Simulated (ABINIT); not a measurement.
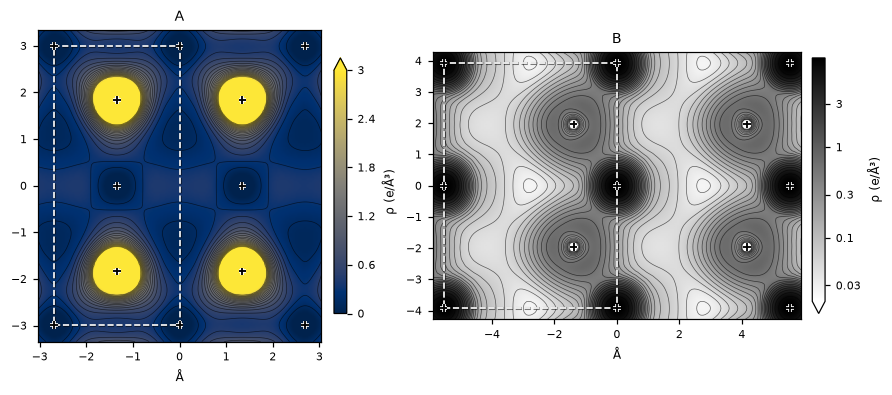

The valence pseudo-density of 2 systems, each on a plane through atoms (crosses mark nuclei in the plane).

Level of theory: ABINIT, Kohn-Sham DFT of a periodic cell, PBE, JTH PAW PBE v2.0.

System 1: TiP, the (110) plane of the conventional cell. Space group F-43m; a generated structure, not necessarily the stable one.

System 2: SiO2, the (110) plane of the conventional cell. Space group P4₂/mnm; a structure from a database of computed crystals, not necessarily the ambient phase; computed pressure about −2 GPa in this cell.

```
Si O
1.0
     4.23317    0.00000    0.00000
     0.00000    4.23317    0.00000
     0.00000    0.00000    2.69349
Si O
2 4
Direct
  0.00000 0.00000 0.00000
  0.50000 0.50000 0.50000
  0.80684 0.19316 0.50000
  0.30684 0.30684 0.00000
  0.19316 0.80684 0.50000
  0.69316 0.69316 0.00000
```

Q: Which map belongs to which system?

A: Panel A is system 2, SiO2: the plane holds Si and O. Si–O (1.78 Å): the density is about 0.93 e/Å³ at the midpoint. Panel B is system 1, TiP: the plane holds Ti and P. Ti–P (2.40 Å): ρ is about 0.5 e/Å³ halfway.

Timing: of two timed runs behind this (PBE single point; inputs of 2 to 6 atoms), the shorter took 17 s of wall time and the longer 82 s, on one thread of Arm Neoverse V1 or Arm Neoverse V2. Launch command: `abinit run.abi > log 2>&1`. The hosts were shared with other jobs.
